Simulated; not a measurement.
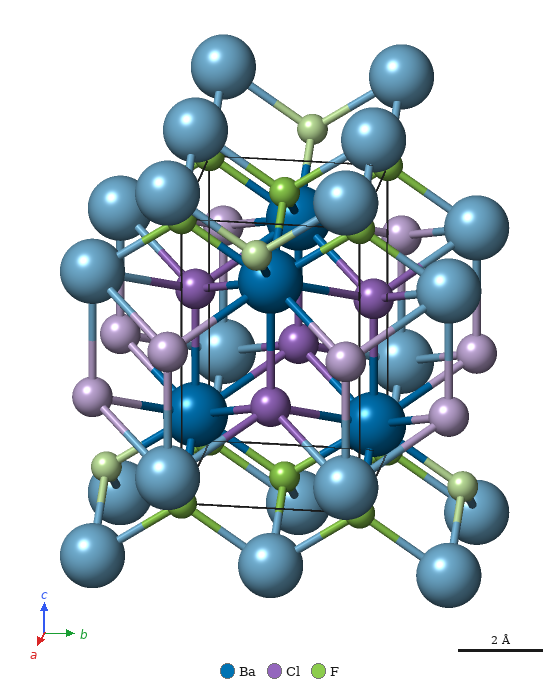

The figure gives a ball-and-stick picture of the atoms, viewed from a general direction. The simulation cell is outlined; an atom on or near a face, edge or corner is repeated at each equivalent position. Atoms just outside the outline that bond to atoms inside are added, in fainter colours.

The program read this input:
```yaml
crystal:
  lattice:
    - [4.3125137577, 0.0, 0.0]
    - [0.0, 4.3125137577, 0.0]
    - [0.0, 0.0, 7.2726046377]
  atoms:
    - { symbol: Ba, position: [0.5, 0.0, 0.2015] }
    - { symbol: Ba, position: [0.0, 0.5, 0.7985] }
    - { symbol: Cl, position: [0.5, 0.0, 0.6429] }
    - { symbol: Cl, position: [0.0, 0.5, 0.3571] }
    - { symbol: F, position: [0.0, 0.0, 0.0] }
    - { symbol: F, position: [0.5, 0.5, 0.0] }
basis:
  ecutwfc: 420
kpoints:
  mp_grid: { grid: [6, 6, 4] }
hamiltonian:
  xc: pbesol
scf:
  occupations: { method: gaussian, width: 0.02 }
output:
  forces: true
  stress: true
  eigenvalues: true
  populations: true
```

Theory: DFT PBEsol, scalar-relativistic, plane waves, PAW. Numerical settings: a kinetic-energy cutoff of 420 eV, a 6×6×4 k-point mesh, Gaussian smearing of 0.02 eV, no spin polarisation.

> Is it conducting or gapped at this level?

An insulator at this level, with a gap of 5.26 eV on the k-mesh (the true edges may lie between mesh points, so the gap can be somewhat smaller).

> Give the pressure and its sign.

The computed pressure is 0.3 GPa (compressed: it would expand).

Provenance: a structure as deposited in the Crystallography Open Database, with elements exchanged, so it need not be a known form of the compound. The cell was then strained or its atoms displaced on purpose. It was run through an electronic-structure code as a DFT input.

The PBEsol single point behind this (6 atoms in its input) needed 7.8 s on one thread (processor not recorded). The program was a development build.
